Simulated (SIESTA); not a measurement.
## FeSi$_{2}$: 6 runs along one coordinate

System: FeSi$_{2}$ (P4/mmm, 3 atoms in the cell).
Method: Kohn-Sham DFT of a periodic cell, LDA, PseudoDojo 0.4 standard, converted to PSML, spin-polarised (SIESTA 5.4.2).

The 6 runs differ only in the geometry, by an even scaling of the cell at fixed fractional positions. The structure derives from an entry of the Crystallography Open Database.

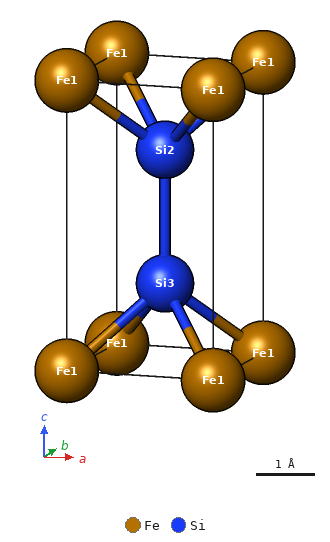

Figure 1. The structure of run 4 (ball-and-stick view of the cell of the calculation, seen slightly off an axis; atoms are numbered from 1 in the order of the input). An atom can appear more than once, as a periodic image.

**Input of run 4**
```
SystemName                      Linzhiite
SystemLabel                     FeSi2
NumberOfSpecies                 2
NumberOfAtoms                   3
%block ChemicalSpeciesLabel
  1  26 Fe
  2  14 Si
%endblock ChemicalSpeciesLabel

LatticeConstant                 1.0 Ang
%block LatticeVectors
     2.6840000000     0.0000000000     0.0000000000
     0.0000000000     2.6840000000     0.0000000000
     0.0000000000     0.0000000000     5.1280000000
%endblock LatticeVectors
AtomicCoordinatesFormat         Fractional
%block AtomicCoordinatesAndAtomicSpecies
     0.0000000000     0.0000000000     0.0000000000  1  Fe
     0.5000000000     0.5000000000     0.7300000000  2  Si
     0.5000000000     0.5000000000     0.2700000000  2  Si
%endblock AtomicCoordinatesAndAtomicSpecies

%block kgrid.MonkhorstPack
    8   0   0  0.0
    0   8   0  0.0
    0   0   4  0.0
%endblock kgrid.MonkhorstPack
XC.Functional                   LDA
XC.Authors                      PW92
PAO.BasisSize                   DZP
PAO.EnergyShift                 0.003 Ry
Mesh.Cutoff                     800 Ry
Spin                            polarized
%block DM.InitSpin
    1   3.000
    2   0.000
    3   0.000
%endblock DM.InitSpin
OccupationFunction              FD
ElectronicTemperature           0.05 eV
MaxSCFIterations                200
SCF.MustConverge                false
SCF.Mixer.Method                Pulay
SCF.Mixer.Weight                0.1
SCF.Mixer.History               10
SCF.DM.Tolerance                5.0e-05
SCF.H.Tolerance                 1.0e-03 eV
WriteForces                     true
Charge.Mulliken                 end
%block PAO.Basis
  Fe 5
  n=3 0 2
    2.635 0.000
  n=4 0 2
    7.489 0.000
  n=3 1 2
    2.949 0.000
  n=4 1 1
    7.489
  n=3 2 2
    4.849 0.000
%endblock PAO.Basis
```

Command:
```bash
siesta < FeSi2.fdf > FeSi2.out 2>&1
```

Run 5 differs from it as follows:
```diff
-     2.6840000000     0.0000000000     0.0000000000
-     0.0000000000     2.6840000000     0.0000000000
-     0.0000000000     0.0000000000     5.1280000000
+     2.7017753525     0.0000000000     0.0000000000
+     0.0000000000     2.7017753525     0.0000000000
+     0.0000000000     0.0000000000     5.1619612546
```

**Results, with one run withheld**

```tsv
run	volume per atom (Å³)	free energy per atom, from the lowest run given (meV)	pressure (GPa)
1	11.575	11.89	8.85
2	11.821	2.23	3.80
3	12.068	0.00	−0.81
4	12.314	4.48	−4.83
5	12.560	?	?
6	12.806	30.17	−11.68
```

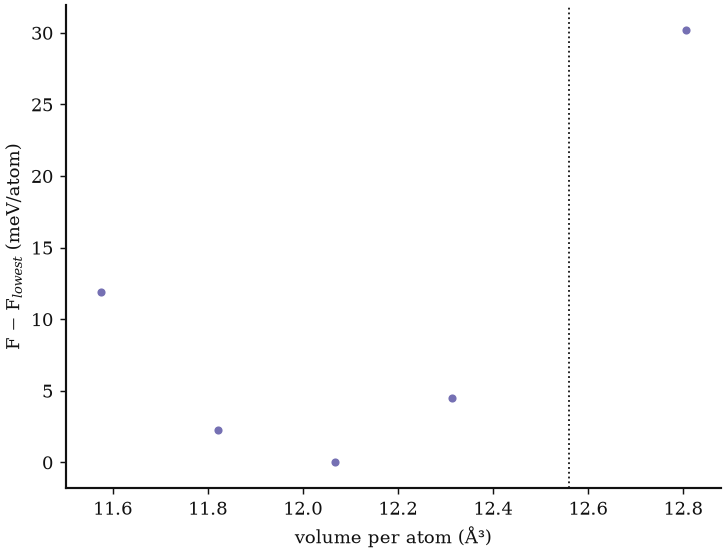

Figure 2. Free energy per atom of the runs given; the dotted line marks run 5.

Fit the runs given and predict run 5.

A cubic polynomial in V^(−2/3) (the Birch–Murnaghan form), fitted to the 5 runs given, misses them by at most 0.02 meV per atom. With x = V^(−2/3) − 0.18969 Å⁻², it reads F = 0.28231 − 870.1 x + 4.9624e+05 x² + 1.4189e+06 x³ (meV per atom). At run 5 it gives 14.74 meV per atom, and the run itself gives 14.69. The slope of the fit gives a pressure −dF/dV of −8.44 GPa there, and the run prints −8.39 GPa. The two needn't agree exactly: the fit is approximate, and the printed stress carries an error of its own. The fit has its minimum at 12.021 Å³ per atom, where V d²F/dV² gives 215 GPa. Cell shape and fractional positions are held, so this is the stiffness under even scaling; the relaxed bulk modulus wasn't computed.

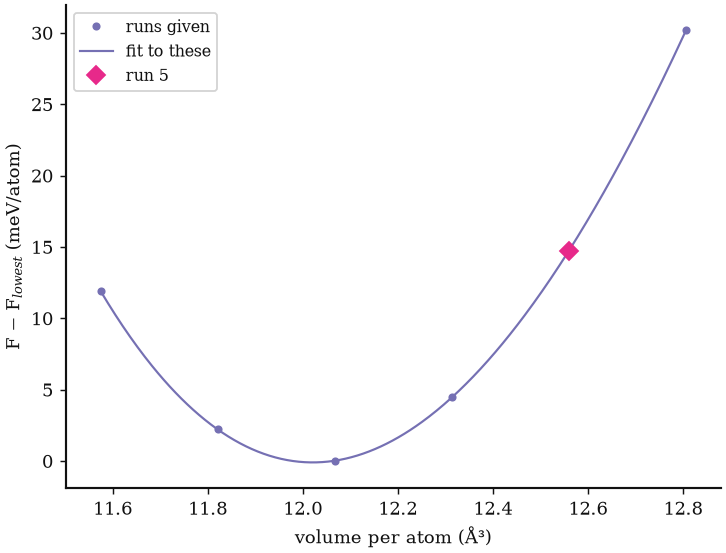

Figure 3. The fit and the withheld run.

**Some lines of the output (run 5)**
```
[...]
outcell: Cell volume (Ang**3)        :     37.6802
stepf: Fermi-Dirac step function
siesta: Etot    =     -3638.824619
siesta: FreeEng =     -3638.840549
        iscf     Eharris(eV)        E_KS(eV)     FreeEng(eV)     dDmax    Ef(eV) dHmax(eV)
siesta: E_KS(eV) =            -3641.0330
siesta: E_KS - E_eggbox =     -3641.0330
siesta: Etot    =     -3641.032961
siesta: FreeEng =     -3641.044876
siesta:         Fermi =      -6.057303
siesta: Cell volume =         37.680201 Ang**3
    Orbital volume contribution        =           3.175508 eV
```

Notes: Points of doubt noted for this run: mulliken charges mean little with such far-reaching orbitals. With a small basis of atomic orbitals these values can differ much from converged plane-wave results.

Run times: 4 of the runs behind this (LDA single point; inputs of 3 atoms) took 6.7 to 7.2 min of wall time each, on one thread of Arm Neoverse V2. The hosts were shared with other jobs.
